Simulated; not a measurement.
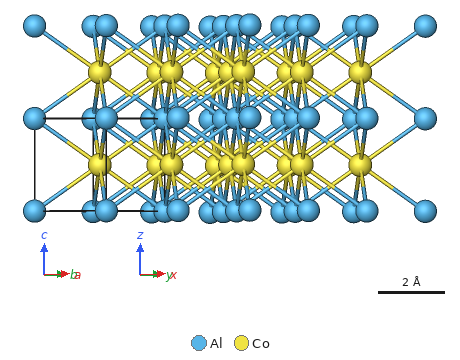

Energy scan for crystalline AlCo (Pm-3m), in which Co2 (one in each cell of 2 atoms) is moved over the plane of the Cartesian directions [1 1 0] and z, all else fixed. The picture shows the reference cell. A ball-and-stick model of the cell of the calculation, repeated 3 × 3 × 2 with one cell outlined, seen nearly along the normal of the scanned plane.

Level of theory: DFT PBE, scalar-relativistic, plane waves, PAW. (plane-wave cutoff 420 eV; k-point mesh 16 × 16 × 16; occupations gaussian; smearing width 0.15 eV; collinear spin). Energies (free energies at the smearing named) are counted from the cell as listed in its source, which wasn't relaxed.

```xyz
2
Lattice="2.8194 0.0000 0.0000 0.0000 2.8194 0.0000 0.0000 0.0000 2.8194" Properties=species:S:1:pos:R:3 pbc="T T T"
Al    0.0000    0.0000    0.0000
Co    1.4097    1.4097    1.4097
```

**Give the energy at each point on a grid with rows −0.20, −0.10, 0.00, 0.10, 0.20 and columns −0.20, −0.10, 0.00, 0.10, 0.20 (displacement along [1 1 0] (Å); displacement along z (Å)).**

Rows: displacement along [1 1 0] (Å); columns: displacement along z (Å); values in meV/cell.

```tsv
	−0.20	−0.10	0.00	0.10	0.20
−0.20	353	215	169	215	353
−0.10	210	83	41	83	210
0.00	164	41	0	41	164
0.10	210	83	41	83	210
0.20	353	215	169	215	353
```

In pairs of (displacement along [1 1 0] (Å); displacement along z (Å)): the lowest computed point lies at (0.00, 0.00) (0 meV/cell), the highest at (−0.20, −0.20), (0.20, 0.20), (0.20, −0.20), (−0.20, 0.20) (353 meV/cell).  Over the ranges scanned the energy rises by about as much along both axes.

As a map, interpolated between the computed points (dots):

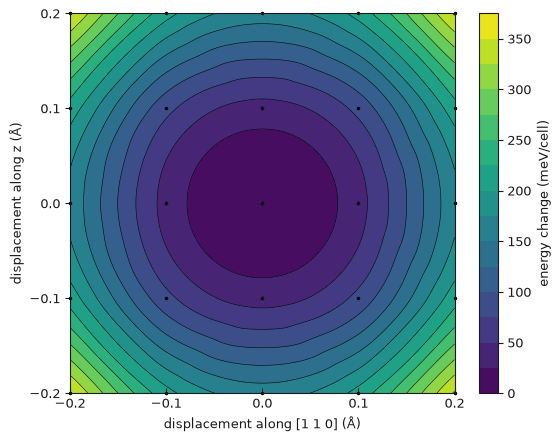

Run times: 9 of the runs behind this (PBE single point; inputs of 2 atoms) needed 13 to 53 s of wall time each (median 30 s), on one thread of AMD EPYC 9R45 (Zen 5) or Arm Neoverse V2. Launch command: `dft run input.yaml --threads 1 --pin off --max-ram 2560MiB --backend cpu --events-out ev --progress --plain --runs-dir out`. The hosts were shared, and the program was a development build.
